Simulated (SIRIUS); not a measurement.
System: CsCl-type ScCu, space group Pm-3m, 2 atoms in the cell.

```cif
data_structure
_symmetry_space_group_name_H-M 'Pm-3m'
_symmetry_Int_Tables_number 221
_cell_length_a 3.2560
_cell_length_b 3.2560
_cell_length_c 3.2560
_cell_angle_alpha 90.000
_cell_angle_beta 90.000
_cell_angle_gamma 90.000
_cell_volume 34.52
loop_
_atom_site_label
_atom_site_type_symbol
_atom_site_symmetry_multiplicity
_atom_site_Wyckoff_symbol
_atom_site_fract_x
_atom_site_fract_y
_atom_site_fract_z
_atom_site_occupancy
Cu1 Cu 1 a 0.00000 0.00000 0.00000 1
Sc1 Sc 1 b 0.50000 0.50000 0.50000 1
```

Method: LDA, all-electron FP-LAPW (Koelling-Harmon valence), collinear spin, ferromagnetic start that ends with little or no moment, no spin-orbit coupling, 8×8×8 k mesh, Fermi-Dirac smearing of 0.1 eV (SIRIUS 7.12.0).

What does the calculation give for the electronic structure? The path is Γ–X–M–Γ–R–X.

A metal: 2 bands cross the Fermi level along this path. Bands cross the Fermi level on every line of the path. At X the nearest levels lie 2.13 eV below and 0.24 eV above the Fermi level.

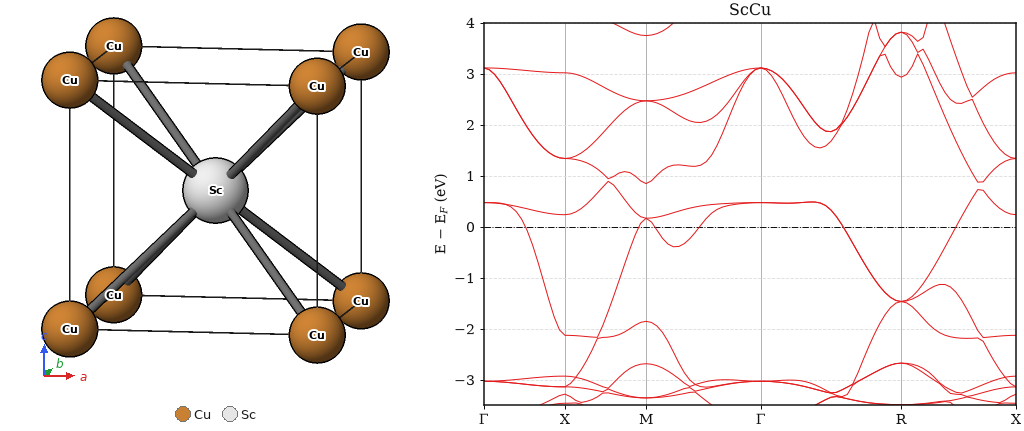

Band structure, beside the structure. Energies are counted from the Fermi level.

Time and hardware: the LDA band structure behind this (2 atoms in its input) needed 2.1 min of wall time on one thread of Arm Neoverse V1. The host was shared, so the time is rough.
